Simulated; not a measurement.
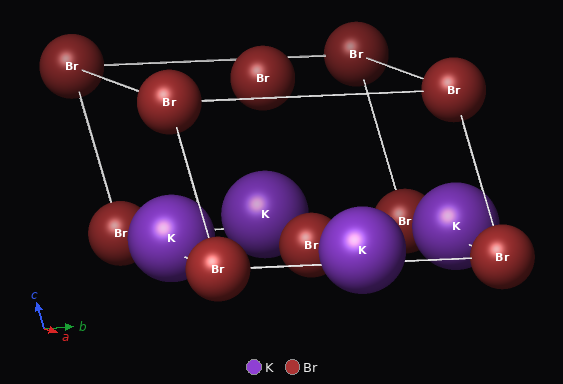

Spheres-only drawing of the structure, looking slightly off an axis. The conventional unit cell is outlined; an atom on or near a face, edge or corner is repeated at each equivalent position.

Size of the cell: a = 6.58 Å, b = 6.58 Å, c = 4.66 Å, α = 90.00°, β = 135.00°, γ = 90.00°.

Question: Determine the stoichiometry.

Answer: KBr. The cell holds 2 K, 2 Br, counting shared atoms by their share.

Question: What are the crystal system and the lattice centring?

Answer: Base-centred monoclinic.

Question: Identify the space group.

Answer: Cm (No. 8), with K on 2a and Br on 2a.

The starting point was a structure as deposited in the Crystallography Open Database. The cell was then strained or its atoms displaced on purpose. It went into a calculation with the program.

The PBE single point behind this (2 atoms in its input) took 9.7 s (wall time) on one thread (processor not recorded). The program was a development build.
